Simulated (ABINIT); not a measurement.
## Run report: AlIr, phonon bands calculation (part 2 of 4)

The same run, continued: AlIr (Pm-3m, 2 atoms in the cell); Kohn-Sham DFT of a periodic cell, LDA, PseudoDojo NC SR LDA v0.4.1 standard, no spin polarisation (ABINIT 10.8.3); cutoff 707.5 eV, 8×8×8 k-mesh, fermi-dirac of 0.136 eV. The structure derives from a Materials Project entry.

Geometry of the input (Å; fractional positions):
```
2.9946  0.0000  0.0000
0.0000  2.9946  0.0000
0.0000  0.0000  2.9946
Ir 0.5000  0.5000  0.5000
Al 0.0000  0.0000  0.0000
```

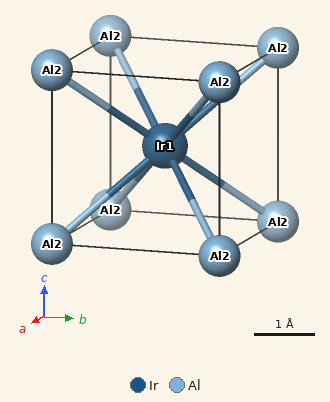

Figure 1. The input geometry (ball-and-stick view of the cell of the calculation, seen slightly off an axis; atoms are numbered from 1 in the order of the input). An atom can appear more than once, as a periodic image.

## Log, continued
```
 cartesian forces (eV/Angstrom) at end:
    1     -0.00000000000000    -0.00000000000000    -0.00000000000000
    2     -0.00000000000000    -0.00000000000000    -0.00000000000000
 frms,max,avg= 0.0000000E+00 0.0000000E+00   0.000E+00  0.000E+00  0.000E+00 e/A
 length scales=  5.658888535509  5.658888535509  5.658888535509 bohr
              =  2.994554850000  2.994554850000  2.994554850000 angstroms
 Fermi (or HOMO) energy (hartree) =   0.52862   Average Vxc (hartree)=  -0.48423
 Eigenvalues (hartree) for nkpt=  35  k points:
 kpt#   1, nband= 18, wtk=  0.00195, kpt=  0.0000  0.0000  0.0000 (reduced coord)
  -2.88325   -1.29211   -1.29211   -1.29211    0.08005    0.31620    0.31620    0.46538
   0.46538    0.46538    0.68465    0.68465    0.68465    0.89601    0.89601    0.94642
   1.19135    1.19135
      occupation numbers for kpt#   1
   2.00000    2.00000    2.00000    2.00000    2.00000    2.00000    2.00000    1.99999
   1.99999    1.99999    0.00000    0.00000    0.00000    0.00000    0.00000    0.00000
   0.00000    0.00000
 prteigrs : prtvol=0 or 1, do not print more k-points.

--- !EnergyTerms
iteration_state     : {dtset: 1, }
comment             : Components of total free energy in Hartree
kinetic             :  3.32496179264595E+01
hartree             :  2.35837403999824E+01
xc                  : -2.25229759923798E+01
Ewald energy        : -8.19341211626033E+01
psp_core            :  3.10536920599574E+00
local_psp           : -7.91450073272935E+01
non_local_psp       :  6.27126599600186E+00
internal            : -1.17392110953837E+02
'-kT*entropy'       : -1.58961374679725E-03
total_energy        : -1.17393700567584E+02
total_energy_eV     : -3.19444532898956E+03
band_energy         : -9.24959296145225E+00
...

 Cartesian components of stress tensor (hartree/bohr^3)
  sigma(1 1)=  2.72110317E-04  sigma(3 2)=  0.00000000E+00
  sigma(2 2)=  2.72110317E-04  sigma(3 1)=  0.00000000E+00
  sigma(3 3)=  2.72110317E-04  sigma(2 1)=  0.00000000E+00

-Cartesian components of stress tensor (GPa)         [Pressure= -8.0058E+00 GPa]
- sigma(1 1)=  8.00576192E+00  sigma(3 2)=  0.00000000E+00
- sigma(2 2)=  8.00576192E+00  sigma(3 1)=  0.00000000E+00
- sigma(3 3)=  8.00576192E+00  sigma(2 1)=  0.00000000E+00

================================================================================
== DATASET  2 ==================================================================

--- !DatasetInfo
iteration_state: {dtset: 2, }
dimensions: {natom: 2, nkpt: 260, mband: 18, nsppol: 1, nspinor: 1, nspden: 1, mpw: 1189, }
cutoff_energies: {ecut:  26.0, pawecutdg:  -1.0, }
electrons: {nelect:   2.00000000E+01, charge:   0.00000000E+00, occopt:   3.00000000E+00, tsmear:   4.99790782E-03, }
meta: {optdriver: 1, rfphon: 1, }
...

 mkfilename : getwfk/=0, take file _WFK from output of DATASET   1.

 Exchange-correlation functional for the present dataset will be:
  LDA: Perdew-Wang 92 LSD fit to Ceperley-Alder data - ixc=7
  J.P.Perdew and Y.Wang, PRB 45, 13244 (1992)

 Real(R)+Recip(G) space primitive vectors, cartesian coordinates (Bohr,Bohr^-1):
 R(1)=  5.6588885  0.0000000  0.0000000  G(1)=  0.1767131  0.0000000  0.0000000
 R(2)=  0.0000000  5.6588885  0.0000000  G(2)=  0.0000000  0.1767131  0.0000000
 R(3)=  0.0000000  0.0000000  5.6588885  G(3)=  0.0000000  0.0000000  0.1767131
 Unit cell volume ucvol=  1.8121470E+02 bohr^3
 Angles (23,13,12)=  9.00000000E+01  9.00000000E+01  9.00000000E+01 degrees
 setup1 : take into account q-point for computing boxcut.

 getcut: wavevector=  0.0000  0.0000  0.0000  ngfft=  27  27  27
         ecut(hartree)=     26.000   => boxcut(ratio)=   2.00166
--------------------------------------------------------------------------------

 ==>  initialize data related to q vector <==

 The list of irreducible perturbations for this q vector is:
    1)    idir= 1    ipert=   1
    2)    idir= 1    ipert=   2

================================================================================

 The perturbation idir=   2  ipert=   1 is
 symmetric of a previously calculated perturbation.
 So, its SCF calculation is not needed.

 The perturbation idir=   3  ipert=   1 is
 symmetric of a previously calculated perturbation.
 So, its SCF calculation is not needed.

 The perturbation idir=   2  ipert=   2 is
 symmetric of a previously calculated perturbation.
 So, its SCF calculation is not needed.

 The perturbation idir=   3  ipert=   2 is
 symmetric of a previously calculated perturbation.
 So, its SCF calculation is not needed.

--------------------------------------------------------------------------------
 Perturbation wavevector (in red.coord.)   0.000000  0.000000  0.000000
 Perturbation : displacement of atom   1   along direction   1
 Found     8 symmetries that leave the perturbation invariant.
 symkpt : the number of k-points, thanks to the symmetries,
 is reduced to    75 .

--------------------------------------------------------------------------------

--------------------------------------------------------------------------------

 dfpt_looppert : total number of electrons, from k and k+q
  fully or partially occupied states are    2.000000E+01 and    2.000000E+01.
 Initialisation of the first-order wave-functions :
  ireadwf=   0

--- !BeginCycle
iteration_state: {dtset: 2, }
solver: {iscf: 7, nstep: 80, nline: 4, wfoptalg: 0, }
tolerances: {tolvrs: 1.00E-08, }
...

     iter   2DEtotal(Ha)        deltaE(Ha) residm    vres2
-ETOT  1   3.3983771712467     -2.894E+03 6.138E+00 1.154E+03
 ETOT  2   2.2207327859567     -1.178E+00 4.902E-02 3.564E+01
 ETOT  3   2.1953498642836     -2.538E-02 1.372E-03 1.311E+00
 ETOT  4   2.1944197763266     -9.301E-04 9.946E-05 5.972E-03
 ETOT  5   2.1944125415932     -7.235E-06 1.498E-05 3.386E-05
 ETOT  6   2.1944125037301     -3.786E-08 1.048E-06 3.993E-06
 ETOT  7   2.1944125018410     -1.889E-09 8.935E-08 1.917E-06
 ETOT  8   2.1944125001348     -1.706E-09 1.219E-08 1.452E-10

 At SCF step    8       vres2   =  1.45E-10 < tolvrs=  1.00E-08 =>converged.
================================================================================

 ----iterations are completed or convergence reached----

 Mean square residual over all n,k,spin=   13.655E-12; max=  12.193E-09

 2DEtotal=    0.2194412500E+01 Ha. Also 2DEtotal=    0.597130061242E+02 eV
    (2DErelax=   -2.8952857377E+03 Ha. 2DEnonrelax=    2.8974801502E+03 Ha)
    (  non-var. 2DEtotal :    2.1944108586E+00 Ha)

--------------------------------------------------------------------------------
 Perturbation wavevector (in red.coord.)   0.000000  0.000000  0.000000
 Perturbation : displacement of atom   2   along direction   1
 Found     8 symmetries that leave the perturbation invariant.
 symkpt : the number of k-points, thanks to the symmetries,
 is reduced to    75 .

--------------------------------------------------------------------------------

--------------------------------------------------------------------------------

 dfpt_looppert : total number of electrons, from k and k+q
  fully or partially occupied states are    2.000000E+01 and    2.000000E+01.
 Initialisation of the first-order wave-functions :
  ireadwf=   0

--- !BeginCycle
iteration_state: {dtset: 2, }
solver: {iscf: 7, nstep: 80, nline: 4, wfoptalg: 0, }
tolerances: {tolvrs: 1.00E-08, }
...

     iter   2DEtotal(Ha)        deltaE(Ha) residm    vres2
-ETOT  1   2.6901197901307     -1.785E+01 7.424E-01 8.340E+02
 ETOT  2   2.2305296894677     -4.596E-01 2.544E-02 5.166E+01
 ETOT  3   2.1943544844974     -3.618E-02 6.543E-04 3.959E-01
 ETOT  4   2.1940162696261     -3.382E-04 7.662E-05 2.509E-03
 ETOT  5   2.1940133018080     -2.968E-06 6.865E-06 6.320E-06
 ETOT  6   2.1940132979380     -3.870E-09 1.005E-06 1.974E-06
 ETOT  7   2.1940132963820     -1.556E-09 8.802E-08 2.194E-07
 ETOT  8   2.1940132961882     -1.939E-10 1.420E-08 2.954E-11

 At SCF step    8       vres2   =  2.95E-11 < tolvrs=  1.00E-08 =>converged.
================================================================================

 ----iterations are completed or convergence reached----

 Mean square residual over all n,k,spin=   12.429E-12; max=  14.200E-09

 2DEtotal=    0.2194013296E+01 Ha. Also 2DEtotal=    0.597021432314E+02 eV
    (2DErelax=   -1.8347911958E+01 Ha. 2DEnonrelax=    2.0541925254E+01 Ha)
    (  non-var. 2DEtotal :    2.1940132185E+00 Ha)

================================================================================

 ---- first-order wavefunction calculations are completed ----

 ==> Compute Derivative Database <==

  Dynamical matrix, in cartesian coordinates,
   if specified in the inputs, asr has been imposed
     j1       j2             matrix element
  dir pert dir pert     real part    imaginary part

   1    1   1    1         0.0685118890         0.0000000000
   1    1   1    2        -0.0685118890         0.0000000000

   2    1   2    1         0.0685118890         0.0000000000
   2    1   2    2        -0.0685118890         0.0000000000

   3    1   3    1         0.0685118890         0.0000000000
   3    1   3    2        -0.0685118890         0.0000000000

   1    2   1    1        -0.0685118296         0.0000000000
   1    2   1    2         0.0685118296         0.0000000000

   2    2   2    1        -0.0685118296         0.0000000000
   2    2   2    2         0.0685118296         0.0000000000

   3    2   3    1        -0.0685118296         0.0000000000
   3    2   3    2         0.0685118296         0.0000000000

  Phonon wavevector (reduced coordinates) :  0.00000  0.00000  0.00000
 Phonon energies in Hartree :
   0.000000E+00  0.000000E+00  0.000000E+00  1.260352E-03  1.260352E-03
   1.260352E-03
 Phonon frequencies in cm-1    :
   0.000000E+00  0.000000E+00  0.000000E+00  2.766153E+02  2.766153E+02
   2.766153E+02

================================================================================
== DATASET  3 ==================================================================

--- !DatasetInfo
iteration_state: {dtset: 3, }
dimensions: {natom: 2, nkpt: 512, mband: 18, nsppol: 1, nspinor: 1, nspden: 1, mpw: 1189, }
cutoff_energies: {ecut:  26.0, pawecutdg:  -1.0, }
electrons: {nelect:   2.00000000E+01, charge:   0.00000000E+00, occopt:   3.00000000E+00, tsmear:   4.99790782E-03, }
meta: {optdriver: 1, rfphon: 1, }
...

 mkfilename : getwfk/=0, take file _WFK from output of DATASET   1.

 Exchange-correlation functional for the present dataset will be:
  LDA: Perdew-Wang 92 LSD fit to Ceperley-Alder data - ixc=7
  J.P.Perdew and Y.Wang, PRB 45, 13244 (1992)

 Real(R)+Recip(G) space primitive vectors, cartesian coordinates (Bohr,Bohr^-1):
 R(1)=  5.6588885  0.0000000  0.0000000  G(1)=  0.1767131  0.0000000  0.0000000
 R(2)=  0.0000000  5.6588885  0.0000000  G(2)=  0.0000000  0.1767131  0.0000000
 R(3)=  0.0000000  0.0000000  5.6588885  G(3)=  0.0000000  0.0000000  0.1767131
 Unit cell volume ucvol=  1.8121470E+02 bohr^3
 Angles (23,13,12)=  9.00000000E+01  9.00000000E+01  9.00000000E+01 degrees
 setup1 : take into account q-point for computing boxcut.

 getcut: wavevector=  0.5000  0.0000  0.0000  ngfft=  27  27  27
         ecut(hartree)=     26.000   => boxcut(ratio)=   1.92467

--- Pseudopotential description ------------------------------------------------
- pspini: atom type   1  psp file is ./Ir.upf
  77.00000  17.00000  180309                  znucl, zion, pspdat
12 -1012 3 -1 1296                            pspcod,pspxc,lmax,lloc,mmax
     nproj     2     2     2     2

- pspini: atom type   2  psp file is ./Al.upf
  13.00000   3.00000  180309                  znucl, zion, pspdat
12 -1012 2 -1 1854                            pspcod,pspxc,lmax,lloc,mmax
     nproj     2     2     2     0

--------------------------------------------------------------------------------

 ==>  initialize data related to q vector <==

 The list of irreducible perturbations for this q vector is:
    1)    idir= 1    ipert=   1
    2)    idir= 2    ipert=   1
    3)    idir= 1    ipert=   2
    4)    idir= 2    ipert=   2

================================================================================

 The perturbation idir=   3  ipert=   1 is
 symmetric of a previously calculated perturbation.
 So, its SCF calculation is not needed.

 The perturbation idir=   3  ipert=   2 is
 symmetric of a previously calculated perturbation.
 So, its SCF calculation is not needed.

--------------------------------------------------------------------------------
 Perturbation wavevector (in red.coord.)   0.500000  0.000000  0.000000
 Perturbation : displacement of atom   1   along direction   1
 Found     8 symmetries that leave the perturbation invariant.
 symkpt : the number of k-points, thanks to the symmetries,
 is reduced to   120 .

--------------------------------------------------------------------------------

--------------------------------------------------------------------------------

 dfpt_looppert : total number of electrons, from k and k+q
  fully or partially occupied states are    2.000000E+01 and    2.000000E+01.
 Initialisation of the first-order wave-functions :
  ireadwf=   0

--- !BeginCycle
iteration_state: {dtset: 3, }
solver: {iscf: 7, nstep: 80, nline: 4, wfoptalg: 0, }
tolerances: {tolvrs: 1.00E-08, }
...

     iter   2DEtotal(Ha)        deltaE(Ha) residm    vres2
-ETOT  1   15.443710525164     -3.591E+03 6.774E+00 4.423E+04
 ETOT  2   7.3188291601483     -8.125E+00 2.284E-01 3.924E+03
 ETOT  3   6.4746749691236     -8.442E-01 1.354E-02 5.008E+01
 ETOT  4   6.4628297524647     -1.185E-02 2.171E-04 5.438E-02
 ETOT  5   6.4627984080231     -3.134E-05 5.150E-05 3.652E-03
 ETOT  6   6.4628051921633      6.784E-06 1.474E-06 2.553E-02
 ETOT  7   6.4627971854139     -8.007E-06 1.194E-07 7.472E-06
 ETOT  8   6.4627971828851     -2.529E-09 1.223E-08 8.573E-09

 At SCF step    8       vres2   =  8.57E-09 < tolvrs=  1.00E-08 =>converged.
================================================================================

 ----iterations are completed or convergence reached----

 Mean square residual over all n,k,spin=   22.012E-12; max=  12.227E-09

 2DEtotal=    0.6462797183E+01 Ha. Also 2DEtotal=    0.175861670373E+03 eV
    (2DErelax=   -3.5996779640E+03 Ha. 2DEnonrelax=    3.6061407612E+03 Ha)
    (  non-var. 2DEtotal :    6.4627852785E+00 Ha)

--------------------------------------------------------------------------------
 Perturbation wavevector (in red.coord.)   0.500000  0.000000  0.000000
 Perturbation : displacement of atom   1   along direction   2
 Found     2 symmetries that leave the perturbation invariant.
 symkpt : the number of k-points, thanks to the symmetries,
 is reduced to   320 .

--------------------------------------------------------------------------------

--------------------------------------------------------------------------------

 dfpt_looppert : total number of electrons, from k and k+q
  fully or partially occupied states are    2.000000E+01 and    2.000000E+01.
 Initialisation of the first-order wave-functions :
  ireadwf=   0

--- !BeginCycle
iteration_state: {dtset: 3, }
solver: {iscf: 7, nstep: 80, nline: 4, wfoptalg: 0, }
tolerances: {tolvrs: 1.00E-08, }
...

     iter   2DEtotal(Ha)        deltaE(Ha) residm    vres2
-ETOT  1   3.3629459347907     -2.861E+03 6.991E+00 4.863E+02
 ETOT  2   2.4636873492072     -8.993E-01 9.696E-02 1.583E+01
 ETOT  3   2.4506635267102     -1.302E-02 2.551E-03 5.459E-01
 ETOT  4   2.4502413732966     -4.222E-04 1.246E-04 3.936E-03
 ETOT  5   2.4502365222979     -4.851E-06 2.408E-05 1.548E-05
 ETOT  6   2.4502364995064     -2.279E-08 7.720E-07 4.890E-08
 ETOT  7   2.4502364994700     -3.638E-11 2.254E-07 8.692E-09

 At SCF step    7       vres2   =  8.69E-09 < tolvrs=  1.00E-08 =>converged.
================================================================================

 ----iterations are completed or convergence reached----

 Mean square residual over all n,k,spin=   10.274E-11; max=  22.542E-08

 2DEtotal=    0.2450236499E+01 Ha. Also 2DEtotal=    0.666743317811E+02 eV
    (2DErelax=   -2.8615825063E+03 Ha. 2DEnonrelax=    2.8640327428E+03 Ha)
    (  non-var. 2DEtotal :    2.4502374647E+00 Ha)

--------------------------------------------------------------------------------
 Perturbation wavevector (in red.coord.)   0.500000  0.000000  0.000000
 Perturbation : displacement of atom   2   along direction   1
 Found     8 symmetries that leave the perturbation invariant.
 symkpt : the number of k-points, thanks to the symmetries,
 is reduced to   120 .

--------------------------------------------------------------------------------

--------------------------------------------------------------------------------
```

Run time: the ABINIT run behind this took 4 min (wall time) on 4 MPI ranks of Intel Xeon 6975P-C (Granite Rapids). The host was shared, so the time is rough.
